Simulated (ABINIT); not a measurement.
**Run report: TaAl₃, geometry relaxation (part 1 of 3)**

System: TaAl₃ (I4/mmm, 4 atoms in the cell).
Method: Kohn-Sham DFT of a periodic cell, LDA, JTH PAW LDA v2.0, no spin polarisation (ABINIT 10.8.3).

The structure derives from an entry of the Crystallography Open Database.

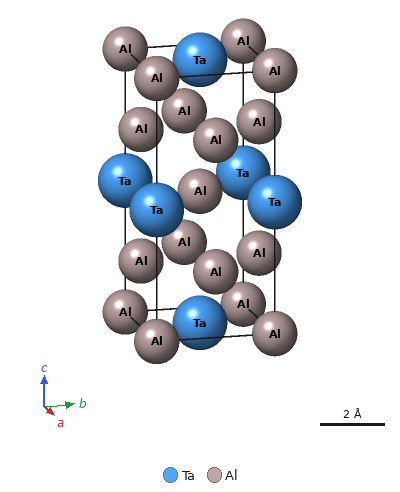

**Figure 1.** The structure as given in the input (spheres-only view of the cell 2 times as large as that of the calculation, set on its symmetry axes, seen slightly off an axis). An atom can appear more than once, as a periodic image.

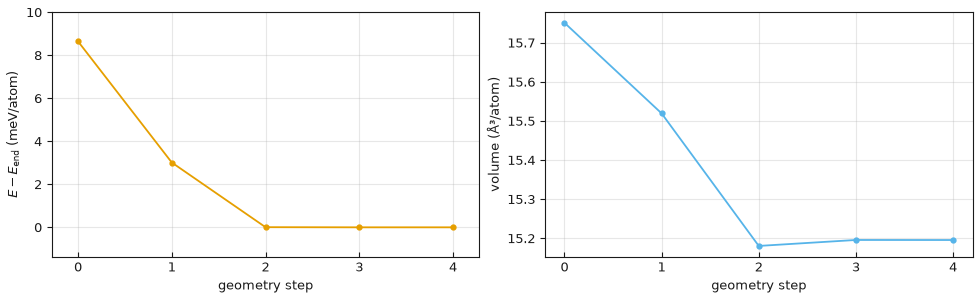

**Figure 2.** Progress of the relaxation, step by step (steps are counted from 0).

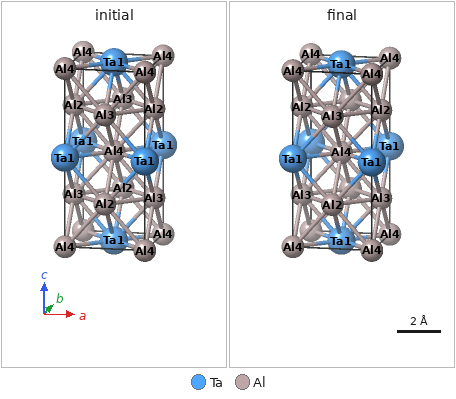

**Figure 3.** Before (left) and after (right) the relaxation, at one scale (ball-and-stick view of the cell 2 times as large as that of the calculation, set on its symmetry axes, seen slightly off an axis). No atom moves by more than 0.005 Å relative to the cell. The drawn cell changes as follows: a = b 3.841 → 3.795 Å (−1.2 %), c 8.540 → 8.441 Å (−1.2 %); the volume changes by −3.5 %. Among the contacts that change: Al2–Al4 2.872 → 2.838 Å, Ta1–Al2 2.872 → 2.838 Å, Al2–Al3 2.716 → 2.684 Å, Ta1–Al4 2.716 → 2.684 Å. The space group stays I4/mmm (No. 139). The energy falls by 8.6 meV per atom in 4 geometry steps. All forces vanish by symmetry, so only the cell relaxes. (Atoms are counted from 1 in the order of the input.)

These pictures come from the run below.

### Input
```
# Pseudopotentials
pp_dirpath "./"
pseudos "Ta.LDA_PW-JTH.xml, Al.LDA_PW-JTH.xml"

# Structure
acell 9.5634262888 9.5634262888 9.5634262888
rprim
    -0.3795091723     0.3795091723     0.8437686746
     0.3795091723    -0.3795091723     0.8437686746
     0.3795091723     0.3795091723    -0.8437686746
ntypat 2
znucl 73 13
natom 4
typat 1 2 2 2
xcart
     0.0000000000     0.0000000000     8.0693195248
     3.6294079950     0.0000000000     4.0346597624
     0.0000000000     3.6294079950     4.0346597624
     0.0000000000     0.0000000000     0.0000000000
chkprim 0
chksymtnons 0
tolsym 1.0e-6

# Plane-wave basis
ecut 517.016339 eV
pawecutdg 38.0

# k points
kptopt 1
ngkpt 10 10 10
nshiftk 1
shiftk 0.0 0.0 0.0

# Exchange and correlation
ixc 7

# Bands and occupations
nband 15
occopt 3
tsmear 0.00183747

# SCF cycle
nstep 100
tolvrs 1.0e-9

# Output
iomode 3
prtwf 0
prtden 0
prteig 0
prtebands 0

# Relaxation
ionmov 2
ntime 60
tolmxf 0.0001
optcell 2
dilatmx 1.08
ecutsm 0.5
```

Launch command:
```bash
mpirun --bind-to none -np 4 abinit run.abi > log 2>&1
```

### The program's output
```
.Version 10.8.3 of ABINIT
 Symmetries : space group I4/m m m (#139); Bravais tI (body-center tetrag.)
================================================================================
 Values of the parameters that define the memory need of the present run
     intxc =       0    ionmov =       2      iscf =      17    lmnmax =      18
     lnmax =       6     mgfft =      45  mpssoang =       3    mqgrid =    3001
     natom =       4  nloc_mem =       2    nspden =       1   nspinor =       1
    nsppol =       1      nsym =      16    n1xccc =       1    ntypat =       2
    occopt =       3   xclevel =       1
       mpw =        2134          nfft =       91125          nkpt =         102
Pmy_natom=         1
 PAW method is used; the additional fine FFT grid is defined by:
   mgfftf=        60    nfftf =    216000
================================================================================
================================================================================

--------------------------------------------------------------------------------
------------- Echo of variables that govern the present computation ------------
--------------------------------------------------------------------------------
 -outvars: echo values of preprocessed input variables --------
            acell      9.5634262888E+00  9.5634262888E+00  9.5634262888E+00 Bohr
              amu      1.80947900E+02  2.69815390E+01
          chkprim           0
      chksymtnons           0
          dilatmx      1.08000000E+00
             ecut      1.90000000E+01 Hartree
           ecutsm      5.00000000E-01 Hartree
           ionmov           2
                       outvar_i_n : Printing only first  50 k-points.
              ixc           7
                       outvar_i_n : Printing only first  50 k-points.
         kptrlatt       10    0    0      0   10    0      0    0   10
          kptrlen      7.25881599E+01
            natom           4
            nband          15
            ngfft          45      45      45
          ngfftdg          60      60      60
             nkpt         102
            nstep         100
             nsym          16
            ntime          60
           ntypat           2
                       prtocc : prtvol=0, do not print more k-points.
           occopt           3
          optcell           2
        pawecutdg      3.80000000E+01 Hartree
           prtden           0
        prtebands           0
           prteig           0
            prtwf           0
            rprim     -3.7950917230E-01  3.7950917230E-01  8.4376867460E-01
                       3.7950917230E-01 -3.7950917230E-01  8.4376867460E-01
                       3.7950917230E-01  3.7950917230E-01 -8.4376867460E-01
          spgroup         139
           tolmxf      1.00000000E-04
           tolsym      1.00000000E-06
           tolvrs      1.00000000E-09
           tsmear      1.83747000E-03 Hartree
            typat      1  2  2  2
           useylm           1
                       outvars : Printing only first  50 k-points.
           xangst     -3.8157445286E-18  1.7542120908E-17  4.2700999971E+00
                       1.9205999988E+00  1.1750094465E-16  2.1350499987E+00
                       3.3073037863E-16  1.9205999988E+00  2.1350499987E+00
                       6.8631881906E-18  6.8631881889E-18  2.4576305228E-10
            xcart     -7.2107121255E-18  3.3149804184E-17  8.0693195248E+00
                       3.6294079952E+00  2.2204460493E-16  4.0346597626E+00
                       6.2498983713E-16  3.6294079952E+00  4.0346597626E+00
                       1.2969546031E-17  1.2969546028E-17  4.6442486068E-10
             xred      5.0000000003E-01  5.0000000003E-01  3.5734604779E-18
                       2.5000000003E-01  7.5000000003E-01  5.0000000000E-01
                       7.5000000003E-01  2.5000000003E-01  5.0000000000E-01
                       2.8777202843E-11  2.8777202843E-11  3.5734604779E-18
            znucl       73.00000   13.00000

================================================================================

 chkinp: Checking input parameters for consistency.

================================================================================
== DATASET  1 ==================================================================

--- !DatasetInfo
iteration_state: {dtset: 1, }
dimensions: {natom: 4, nkpt: 102, mband: 15, nsppol: 1, nspinor: 1, nspden: 1, mpw: 2134, }
cutoff_energies: {ecut:  19.0, pawecutdg:  38.0, }
electrons: {nelect:   2.20000000E+01, charge:   0.00000000E+00, occopt:   3.00000000E+00, tsmear:   1.83747000E-03, }
meta: {optdriver: 0, ionmov: 2, optcell: 2, iscf: 17, paral_kgb: 0, }
...

 Exchange-correlation functional for the present dataset will be:
  LDA: Perdew-Wang 92 LSD fit to Ceperley-Alder data - ixc=7
  J.P.Perdew and Y.Wang, PRB 45, 13244 (1992)

 Real(R)+Recip(G) space primitive vectors, cartesian coordinates (Bohr,Bohr^-1):
 R(1)= -3.6294080  3.6294080  8.0693195  G(1)=  0.0000000  0.1377635  0.0619631
 R(2)=  3.6294080 -3.6294080  8.0693195  G(2)=  0.1377635  0.0000000  0.0619631
 R(3)=  3.6294080  3.6294080 -8.0693195  G(3)=  0.1377635  0.1377635  0.0000000
 Unit cell volume ucvol=  4.2517575E+02 bohr^3
 Angles (23,13,12)=  1.35393434E+02  1.35393434E+02  6.49195029E+01 degrees

 Coarse grid specifications (used for wave-functions):

 getcut: wavevector=  0.0000  0.0000  0.0000  ngfft=  45  45  45
         ecut(hartree)=     22.162   => boxcut(ratio)=   2.17231

 Fine grid specifications (used for densities):

 getcut: wavevector=  0.0000  0.0000  0.0000  ngfft=  60  60  60
         ecut(hartree)=     44.323   => boxcut(ratio)=   2.09415

--- Pseudopotential description ------------------------------------------------
- pspini: atom type   1  psp file is ./Ta.LDA_PW-JTH.xml
 Pseudopotential format is: paw10
 basis_size (lnmax)=  6 (lmn_size= 18), orbitals=   0   0   1   1   2   2
 Spheres core radius: rc_sph= 2.41973345
 Shapefunction is SIN type: shapef(r)=[sin(pi*r/rshp)/(pi*r/rshp)]**2
 Radius for shape functions =  2.11065461
 Compensation charge density is not taken into account in XC energy/potential

- pspini: atom type   2  psp file is ./Al.LDA_PW-JTH.xml
 Pseudopotential format is: paw10
 basis_size (lnmax)=  4 (lmn_size=  8), orbitals=   0   0   1   1
 Spheres core radius: rc_sph= 1.90363307
 Shapefunction is SIN type: shapef(r)=[sin(pi*r/rshp)/(pi*r/rshp)]**2
 Radius for shape functions =  1.60786206
 Compensation charge density is not taken into account in XC energy/potential

   1.36126854E+03                                ecore*ucvol(ha*bohr**3)
--------------------------------------------------------------------------------

================================================================================

=== [ionmov= 2] Broyden-Fletcher-Goldfarb-Shanno method (forces)
================================================================================

--- Iteration: ( 1/60) Internal Cycle: (1/1)
--------------------------------------------------------------------------------

---SELF-CONSISTENT-FIELD CONVERGENCE--------------------------------------------

--- !BeginCycle
iteration_state: {dtset: 1, itime: 1, icycle: 1, }
solver: {iscf: 17, nstep: 100, nline: 4, wfoptalg: 10, }
tolerances: {tolvrs: 1.00E-09, }
...

     iter   Etot(hartree)      deltaE(h)  residm     nres2
 ETOT  1  -64.716622398655    -6.472E+01 3.163E+00 3.176E+00
 ETOT  2  -65.689955907519    -9.733E-01 5.403E-02 1.828E+00
 ETOT  3  -65.687297878999     2.658E-03 1.942E-02 3.964E-01
 ETOT  4  -65.686641780053     6.561E-04 8.741E-03 1.391E-02
 ETOT  5  -65.686630290912     1.149E-05 3.473E-03 4.707E-04
 ETOT  6  -65.686630201288     8.962E-08 3.240E-03 2.344E-05
 ETOT  7  -65.686630160144     4.114E-08 3.573E-03 5.386E-06
 ETOT  8  -65.686630152783     7.361E-09 1.840E-03 5.974E-07
 ETOT  9  -65.686630152295     4.883E-10 1.075E-03 1.850E-08
 ETOT 10  -65.686630152290     5.102E-12 5.204E-04 1.816E-09
 ETOT 11  -65.686630152287     3.141E-12 3.620E-04 2.691E-10

 At SCF step   11       nres2   =  2.69E-10 < tolvrs=  1.00E-09 =>converged.

 Cartesian components of stress tensor (hartree/bohr^3)
  sigma(1 1)=  1.66813690E-04  sigma(3 2)=  0.00000000E+00
  sigma(2 2)=  1.66813690E-04  sigma(3 1)=  0.00000000E+00
  sigma(3 3)=  1.59069091E-04  sigma(2 1)=  0.00000000E+00

--- !ResultsGS
iteration_state: {dtset: 1, itime: 1, icycle: 1, }
comment   : Summary of ground state results
lattice_vectors:
- [ -3.6294080,   3.6294080,   8.0693195, ]
- [  3.6294080,  -3.6294080,   8.0693195, ]
- [  3.6294080,   3.6294080,  -8.0693195, ]
lattice_lengths: [   9.56343,    9.56343,    9.56343, ]
lattice_angles: [135.393, 135.393,  64.920, ] # degrees, (23, 13, 12)
lattice_volume:   4.2517575E+02
convergence: {deltae:  3.141E-12, res2:  2.691E-10, residm:  3.620E-04, diffor: null, }
etotal    :  -6.56866302E+01
entropy   :   0.00000000E+00
fermie    :   2.74961002E-01
cartesian_stress_tensor: # hartree/bohr^3
- [  1.66813690E-04,   0.00000000E+00,   0.00000000E+00, ]
- [  0.00000000E+00,   1.66813690E-04,   0.00000000E+00, ]
- [  0.00000000E+00,   0.00000000E+00,   1.59069091E-04, ]
pressure_GPa:  -4.8319E+00
xred      :
- [  5.0000E-01,   5.0000E-01,   3.5735E-18, Ta]
- [  2.5000E-01,   7.5000E-01,   5.0000E-01, Al]
- [  7.5000E-01,   2.5000E-01,   5.0000E-01, Al]
- [  2.8777E-11,   2.8777E-11,   3.5735E-18, Al]
cartesian_forces: # hartree/bohr
- [  3.26028752E-31,   3.26028752E-31,   1.46640786E-31, ]
- [ -1.08676251E-31,  -1.08676251E-31,  -4.88802620E-32, ]
- [ -1.08676251E-31,  -1.08676251E-31,  -4.88802620E-32, ]
- [ -1.08676251E-31,  -1.08676251E-31,  -4.88802620E-32, ]
force_length_stats: {min:   1.61277199E-31, max:   4.83831597E-31, mean:   2.41915798E-31, }
...

 Integrated electronic density in atomic spheres:
 ------------------------------------------------
 Atom  Sphere_radius  Integrated_density
    1        2.41973         10.67132416
    2        1.90363          0.79576742
    3        1.90363          0.79576742
    4        1.90363          0.82090761

---OUTPUT-----------------------------------------------------------------------
```

Time and hardware: the LDA cell relaxation behind this (4 atoms in its input) needed 2.5 min of wall time on 4 MPI ranks of Arm Neoverse V2. The host was shared, so the time is rough.
